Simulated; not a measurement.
**Geometry relaxation of Pd₁₆H (part 3 of 3)**

The same run, continued: Pd₁₆H (slab, 17 atoms in the cell); DFT PBE+D3(BJ), scalar-relativistic, plane waves, PAW, no spin polarisation; cutoff 420 eV, 5×5×1 k-mesh, Gaussian smearing of 0.1 eV. The structure derives from an entry of the Crystallography Open Database. The input holds or restrains some coordinates.

Geometry of the input (Å; fractional positions):
```
5.5005  0.0000  0.0000
0.0000  5.5005  0.0000
0.0000  0.0000  24.8342
Pd 0.2500  0.2500  0.3423
Pd 0.2500  0.7500  0.3423
Pd 0.7500  0.2500  0.3423
Pd 0.7500  0.7500  0.3423
Pd 0.5000  0.5000  0.4206
Pd 0.5000  0.0000  0.4206
Pd 0.0000  0.5000  0.4206
Pd 0.0000  0.0000  0.4206
Pd 0.7500  0.7500  0.4990
Pd 0.7500  0.2500  0.4990
Pd 0.2500  0.7500  0.4990
Pd 0.2500  0.2500  0.4990
Pd 0.0000  0.0000  0.5777
Pd 0.0000  0.5000  0.5777
Pd 0.5000  0.0000  0.5777
Pd 0.5000  0.5000  0.5777
H  0.0000  0.2500  0.6180
```

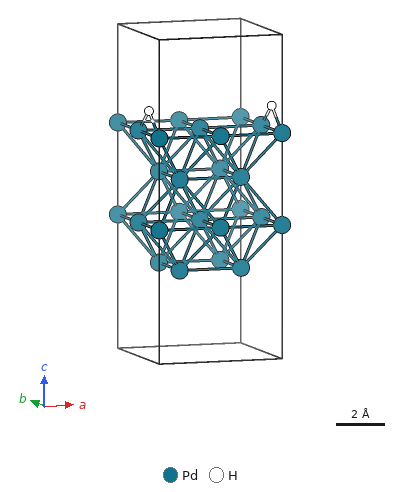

Figure 1. The geometry at step 2 of the log (ball-and-stick view of the cell of the calculation, with the vacuum cut short, seen slightly off an axis).

## Output, continued
```
  k-point 2: bands = ["-81.3903", "-81.3815", "-81.3626", "-81.3549", "-81.3479", "-81.3478", "-81.3439", "-81.3359", "-81.1031", "-81.0973", "-80.8864", "-80.8766", "-80.8683", "-80.8584", "-80.8311", "-80.8254", "-47.2435", "-47.2377", "-47.2320", "-47.2271", "-47.2253", "-47.2167", "-47.1926", "-47.1306", "-47.1216", "-47.1045", "-47.0953", "-47.0796", "-47.0772", "-47.0711", "-47.0575", "-47.0506", "-47.0352", "-47.0284", "-47.0258", "-47.0214", "-47.0072", "-46.9927", "-46.9846", "-46.9488",
      "-46.9472", "-46.9472", "-46.8583", "-46.8572", "-46.7796", "-46.7760", "-46.7137", "-46.7007", "-46.6845", "-46.6701", "-46.6686", "-46.6506", "-46.6365", "-46.6051", "-46.5803", "-46.5772", "-46.5758", "-46.5724", "-46.4875", "-46.4750", "-46.4723", "-46.4602", "-46.4453", "-46.4412", "-3.0638", "-2.6302", "-2.3496", "-2.0445", "-2.0074", "-1.7618", "-1.7509", "-1.7233", "-1.7196", "-1.6960", "-1.6922", "-1.6453", "-1.4662", "-1.4492", "-1.4263", "-1.3771",
      "-1.2622", "-1.2392", "-0.8537", "-0.8393", "-0.8054", "-0.7840", "-0.7520", "-0.7308", "-0.7181", "-0.6221", "-0.2775", "-0.2681", "-0.2276", "-0.1995", "-0.0790", "0.0731", "0.1341", "0.2585", "0.2929", "0.3161", "0.3386", "0.3540", "0.3640", "0.3873", "0.4720", "0.4866", "0.5855", "0.6118", "0.6929", "0.7153", "0.7603", "0.8139", "1.0202", "1.0720", "1.1148", "1.1160", "1.2253", "1.2724", "1.3415", "1.3798",
      "1.3874", "1.4290", "1.5184", "1.5664", "1.5699", "1.6261", "1.6704", "1.7209", "1.7976", "1.8276", "1.8655", "1.9664", "2.0761", "2.1279", "2.2163", "2.2357", "2.2463", "2.2975", "2.4608", "2.4918", "2.6364", "2.6538", "2.6584", "2.6928", "2.7160", "2.7536", "2.8018", "2.8216", "2.9580", "3.7458", "5.0218", "5.7208", "5.7709", "6.0450", "6.3674", "6.3914", "6.4624", "6.4856", "7.0162", "7.4250",
      "7.8038", "8.0318", "8.4433", "8.6396", "8.7523", "8.7811", "9.3551", "9.5907", "9.6227", "9.7267", "9.7595", "10.1911", "10.2197", "10.6500"]
  k-point 8: bands = ["-81.3848", "-81.3772", "-81.3653", "-81.3561", "-81.3534", "-81.3456", "-81.3437", "-81.3389", "-81.1029", "-81.0971", "-80.8802", "-80.8746", "-80.8703", "-80.8647", "-80.8314", "-80.8257", "-47.2086", "-47.2016", "-47.1990", "-47.1866", "-47.1755", "-47.1743", "-47.1679", "-47.1465", "-47.1241", "-47.1080", "-47.1022", "-47.0972", "-47.0934", "-47.0813", "-47.0797", "-47.0678", "-47.0434", "-47.0282", "-47.0258", "-47.0224", "-47.0138", "-47.0112", "-47.0094", "-46.9981",
      "-46.9818", "-46.9452", "-46.8259", "-46.8232", "-46.7124", "-46.7087", "-46.7080", "-46.7047", "-46.6834", "-46.6694", "-46.6688", "-46.6497", "-46.6455", "-46.6449", "-46.6412", "-46.6198", "-46.6153", "-46.6051", "-46.4827", "-46.4789", "-46.4677", "-46.4640", "-46.4450", "-46.4410", "-2.7254", "-2.1718", "-1.7493", "-1.7322", "-1.6106", "-1.3956", "-1.3765", "-1.3648", "-1.3595", "-1.3492", "-1.2299", "-1.1572", "-1.1538", "-1.1220", "-1.0935", "-1.0019",
      "-0.9744", "-0.8573", "-0.8332", "-0.8179", "-0.8030", "-0.7693", "-0.5864", "-0.5082", "-0.4964", "-0.4863", "-0.4582", "-0.4250", "-0.4145", "-0.3422", "-0.3341", "-0.2080", "-0.1923", "-0.0242", "0.0597", "0.0944", "0.2330", "0.2704", "0.2786", "0.3221", "0.4388", "0.4750", "0.5469", "0.6429", "0.6951", "0.7186", "0.7502", "0.8176", "0.9137", "0.9471", "0.9671", "1.0306", "1.0563", "1.0806", "1.1380", "1.2078",
      "1.2239", "1.2276", "1.2357", "1.3430", "1.4064", "1.4363", "1.5199", "1.5299", "1.6036", "1.6146", "1.7024", "1.7107", "1.7267", "1.8684", "1.9463", "1.9776", "1.9872", "2.0380", "2.0468", "2.0948", "2.0956", "2.1211", "2.1861", "2.5674", "2.6711", "2.6999", "2.7134", "2.7417", "2.7722", "3.2538", "3.4510", "4.0986", "4.3674", "5.0220", "5.2647", "6.1210", "6.4132", "7.2477", "7.5143", "8.2292",
      "8.4736", "9.2654", "9.3858", "9.4537", "9.5368", "10.1829", "10.3693", "10.4472", "10.4620", "10.5625", "10.5867", "10.7919", "10.9849", "11.0606"]
--- Relaxed structure (3 steps of the walk, 3 accepted, 0 SCFs on fresh bases) ---
  F+E_penalty+E_count = -111583.84107217 eV   max|allowed force component| = 2.419e-3 eV/Å
  atoms:
    - { symbol: Pd, position: [0.25, 0.25, 0.34226981329999995] }
    - { symbol: Pd, position: [0.25, 0.75, 0.34226981329999995] }
    - { symbol: Pd, position: [0.75, 0.25, 0.34226981329999995] }
    - { symbol: Pd, position: [0.75, 0.75, 0.34226981329999995] }
    - { symbol: Pd, position: [0.5, 0.5, 0.42057857989999997] }
    - { symbol: Pd, position: [0.5, 0.0, 0.42057857989999997] }
    - { symbol: Pd, position: [0.0, 0.5, 0.42057857989999997] }
    - { symbol: Pd, position: [0.0, 0.0, 0.42057857989999997] }
    - { symbol: Pd, position: [0.7497598204357132, 0.75, 0.4993702360517226] }
    - { symbol: Pd, position: [0.7497632898506565, 0.25, 0.499123066405477] }
    - { symbol: Pd, position: [0.2502401795642867, 0.75, 0.4993702360517226] }
    - { symbol: Pd, position: [0.25023671014934357, 0.25, 0.499123066405477] }
    - { symbol: Pd, position: [6.565019993161143e-36, -0.001567931201705158, 0.578869460847977] }
    - { symbol: Pd, position: [6.565019993161143e-36, 0.5015679312017051, 0.578869460847977] }
    - { symbol: Pd, position: [0.5, -0.0004787132841638686, 0.5781179789483806] }
    - { symbol: Pd, position: [0.5, 0.5004787132841638, 0.5781179789483806] }
    - { symbol: H, position: [0.0, 0.25, 0.6191238852881801] }
```

## Trajectory as extended XYZ (Å, eV, eV/Å), 3 frames, from step=1 to step=3
```
17
Lattice="5.5005 0.0000 0.0000 0.0000 5.5005 0.0000 0.0000 0.0000 24.8342" Properties=species:S:1:pos:R:3:forces:R:3 step=1 energy=-111583.83569
Pd    1.3751    1.3751    8.5000   -0.0039   0.0000  -0.0351
Pd    1.3751    4.1254    8.5000    0.0341   0.0000  -0.0312
Pd    4.1254    1.3751    8.5000    0.0039   0.0000  -0.0351
Pd    4.1254    4.1254    8.5000   -0.0341   0.0000  -0.0312
Pd    2.7503    2.7503   10.4447    0.0000  -0.0265  -0.0536
Pd    2.7503    0.0000   10.4447    0.0000   0.0265  -0.0536
Pd    0.0000    2.7503   10.4447    0.0000   0.0319   0.0644
Pd    0.0000    0.0000   10.4447    0.0000  -0.0319   0.0644
Pd    4.1254    4.1254   12.3929   -0.0487   0.0000   0.0019
Pd    4.1254    1.3751   12.3929   -0.0649   0.0000  -0.0977
Pd    1.3751    4.1254   12.3929    0.0487   0.0000   0.0019
Pd    1.3751    1.3751   12.3929    0.0649   0.0000  -0.0977
Pd    0.0000    0.0000   14.3463    0.0000  -0.1559   0.0931
Pd    0.0000    2.7503   14.3463    0.0000   0.1559   0.0931
Pd    2.7503    0.0000   14.3463    0.0000  -0.0391   0.0229
Pd    2.7503    2.7503   14.3463    0.0000   0.0391   0.0229
H     0.0000    1.3751   15.3463    0.0000   0.0000   0.0708
17
Lattice="5.5005 0.0000 0.0000 0.0000 5.5005 0.0000 0.0000 0.0000 24.8342" Properties=species:S:1:pos:R:3:forces:R:3 step=2 energy=-111583.84049
Pd    1.3751    1.3751    8.5000   -0.0024   0.0000  -0.0375
Pd    1.3751    4.1254    8.5000    0.0353   0.0000  -0.0296
Pd    4.1254    1.3751    8.5000    0.0024   0.0000  -0.0375
Pd    4.1254    4.1254    8.5000   -0.0353   0.0000  -0.0296
Pd    2.7503    2.7503   10.4447    0.0000  -0.0043  -0.0352
Pd    2.7503    0.0000   10.4447    0.0000   0.0043  -0.0352
Pd    0.0000    2.7503   10.4447    0.0000   0.0475   0.1131
Pd    0.0000    0.0000   10.4447    0.0000  -0.0475   0.1131
Pd    4.1225    4.1254   12.4040    0.0293   0.0000   0.0041
Pd    4.1219    1.3751   12.3949    0.0404   0.0000   0.0405
Pd    1.3780    4.1254   12.4040   -0.0293   0.0000   0.0041
Pd    1.3786    1.3751   12.3949   -0.0404   0.0000   0.0405
Pd    0.0000   -0.0099   14.3835    0.0000   0.0190  -0.0367
Pd    0.0000    2.7601   14.3835    0.0000  -0.0190  -0.0367
Pd    2.7503   -0.0036   14.3626    0.0000   0.0161  -0.0176
Pd    2.7503    2.7539   14.3626    0.0000  -0.0161  -0.0176
H     0.0000    1.3751   15.3820    0.0000   0.0000  -0.0024
17
Lattice="5.5005 0.0000 0.0000 0.0000 5.5005 0.0000 0.0000 0.0000 24.8342" Properties=species:S:1:pos:R:3:forces:R:3 step=3 energy=-111583.84107
Pd    1.3751    1.3751    8.5000   -0.0028   0.0000  -0.0368
Pd    1.3751    4.1254    8.5000    0.0349   0.0000  -0.0301
Pd    4.1254    1.3751    8.5000    0.0028   0.0000  -0.0368
Pd    4.1254    4.1254    8.5000   -0.0349   0.0000  -0.0301
Pd    2.7503    2.7503   10.4447    0.0000  -0.0116  -0.0328
Pd    2.7503    0.0000   10.4447    0.0000   0.0116  -0.0328
Pd    0.0000    2.7503   10.4447    0.0000   0.0430   0.1005
Pd    0.0000    0.0000   10.4447    0.0000  -0.0430   0.1005
Pd    4.1241    4.1254   12.4015    0.0008   0.0000  -0.0012
Pd    4.1241    1.3751   12.3953    0.0017   0.0000   0.0009
Pd    1.3765    4.1254   12.4015   -0.0008   0.0000  -0.0012
Pd    1.3764    1.3751   12.3953   -0.0017   0.0000   0.0009
Pd    0.0000   -0.0086   14.3758    0.0000  -0.0020   0.0010
Pd    0.0000    2.7589   14.3758    0.0000   0.0020   0.0010
Pd    2.7503   -0.0026   14.3571    0.0000   0.0012  -0.0024
Pd    2.7503    2.7529   14.3571    0.0000  -0.0012  -0.0024
H     0.0000    1.3751   15.3755    0.0000   0.0000   0.0020
```

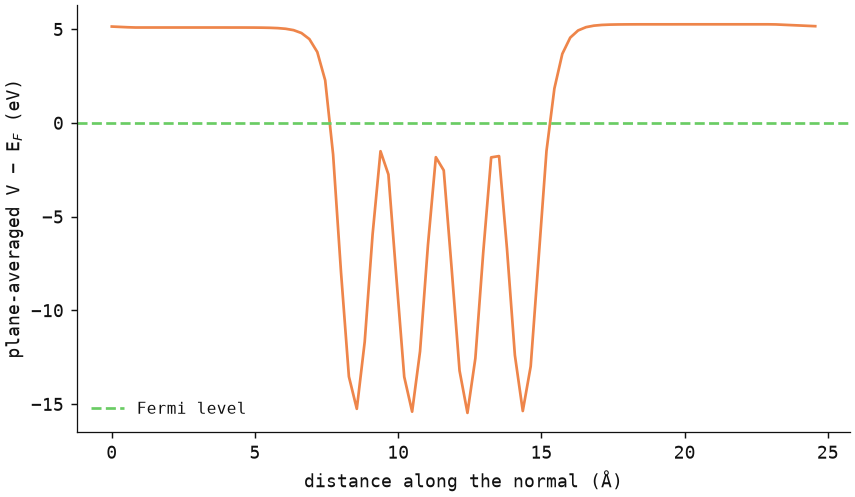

Figure 2. Plane average of the electrostatic potential energy of an electron across the cell, from the Fermi level. The vacuum level lies 5.25 eV above the Fermi level on the upper side and 5.08 eV on the lower.

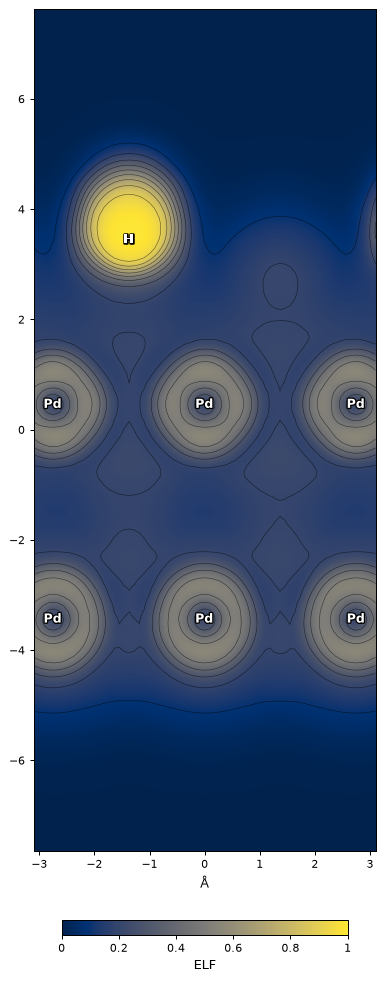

Figure 3. ELF on the (010) plane of the calculation cell, a cut from vacuum to vacuum. Pd–Pd (2.75 Å): the ELF is about 0.20 at the midpoint; no localised pair between them. Pd–Pd (2.75 Å): the ELF is about 0.20 at the midpoint; no shared electron pair. The strong features right at Pd lie inside the PAW spheres (semicore, d or f shells) and say nothing about bonding. Core electrons are frozen (PAW), so the fields are smoothed inside the atomic spheres.

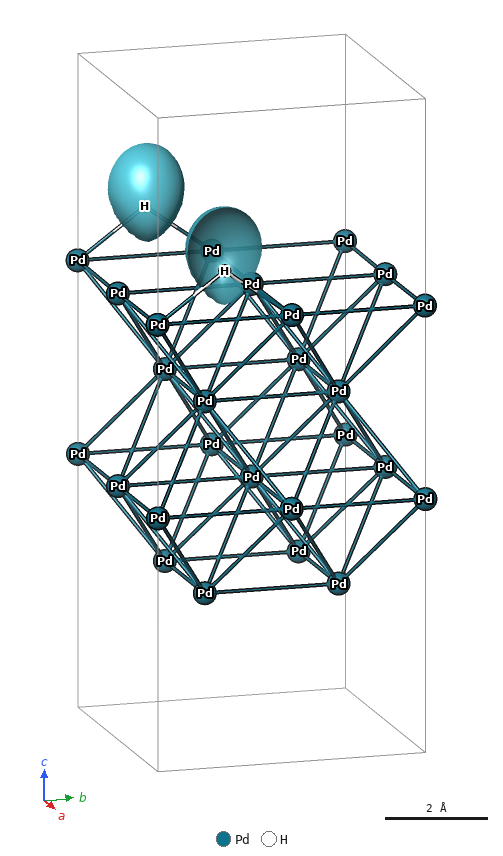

Figure 4. Isosurface of the ELF at 0.45 (cyan), seen slightly off an axis. Only the valence region is drawn (cores and ρ < 0.01 e/Å³ removed). Sticks mark near contacts. Counts are for one cell; the picture repeats the cell along the surface. Profiles from the grid: Pd–H (1.71 Å): the ELF climbs to about 1 towards the hydrogen, as it does in any bond to H. Pd–Pd (2.73 Å): the ELF is about 0.20 at the midpoint (no localised pair between them).

Time and hardware: the PBE+D3(BJ) relaxation behind this (17 atoms in its input) took 80 s (wall time) on 4 threads of Intel Xeon Platinum 8488C (Sapphire Rapids), with a peak memory of 2.9 GiB. The command was `dft run input.yaml --threads 4 --pin off --max-ram 10240MiB --backend cpu --events-out ev --progress --plain --runs-dir out`. The host was shared with other jobs. The program was a development build.
